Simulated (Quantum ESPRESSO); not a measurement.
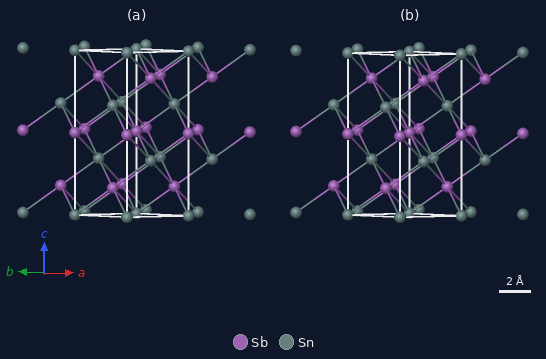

The structure of a crystal of SnSb (set up in R-3m) before (left) and after (right) a relaxation, at one scale.

A ball-and-stick model of the conventional cell (3 times the calculation's cell), repeated 2 × 2 × 1 with one cell outlined, seen from a free direction. Lengths and directions refer to the drawn axes.

The run lets cell and atoms move.

All numbers below come from Kohn-Sham DFT of a periodic cell, PBEsol, PseudoDojo 0.4.1 SR PBEsol standard (Quantum ESPRESSO 7.5).

The input:
```
&CONTROL
  calculation = 'vc-relax'
  prefix = 'pwscf'
  outdir = './tmp'
  pseudo_dir = './pseudo'
  tprnfor = .true.
  tstress = .true.
  disk_io = 'low'
  nstep = 40
  forc_conv_thr = 0.0004
  etot_conv_thr = 1d-05
/
&SYSTEM
  ibrav = 0
  A = 4.35368773
  nat = 2
  ntyp = 2
  ecutwfc = 80
  nbnd = 22
  occupations = 'smearing'
  smearing = 'fd'
  degauss = 0.00367493
/
&ELECTRONS
  conv_thr = 4d-10
  electron_maxstep = 120
  mixing_beta = 0.5
/
&IONS
  ion_dynamics = 'bfgs'
/
&CELL
  cell_dynamics = 'bfgs'
  press = 0
  press_conv_thr = 0.3
/
ATOMIC_SPECIES
Sb   121.7600 Sb.upf
Sn   118.7100 Sn.upf
CELL_PARAMETERS alat
   0.4946185430    0.2855681490    0.8208552419
  -0.4946185430    0.2855681490    0.8208552419
   0.0000000000   -0.5711362979    0.8208552419
ATOMIC_POSITIONS alat
Sb     0.0000000000    0.0000000000    1.2312828629
Sn     0.0000000000    0.0000000000    0.0000000000
K_POINTS automatic
8 8 8 0 0 0
```

Launched with:
```bash
OMP_NUM_THREADS=1 pw.x -in pw.in > pw.out
```

Q: Summarise the run.

A: The atoms keep their places relative to the cell (all moves are under 0.005 Å). Cell: a = b 4.307 → 4.304 Å (−0.1 %), c 10.721 → 10.544 Å (−1.7 %). Volume −1.8 %. Near-neighbour distances that change, for instance: Sb–Sn 3.062 → 3.044 Å. The space group (tolerance 0.01 Å) goes from R-3m (No. 166) to Fm-3m (No. 225). After 8 geometry steps the energy has fallen by 2.4 meV per atom. All forces vanish by symmetry, so only the cell relaxes. The pressure goes from −1.01 to 0.01 GPa.

Time and hardware: the PBEsol cell relaxation behind this (2 atoms in its input) took 12 min of wall time on one thread of Arm Neoverse V1. The host was shared, so the time is rough.
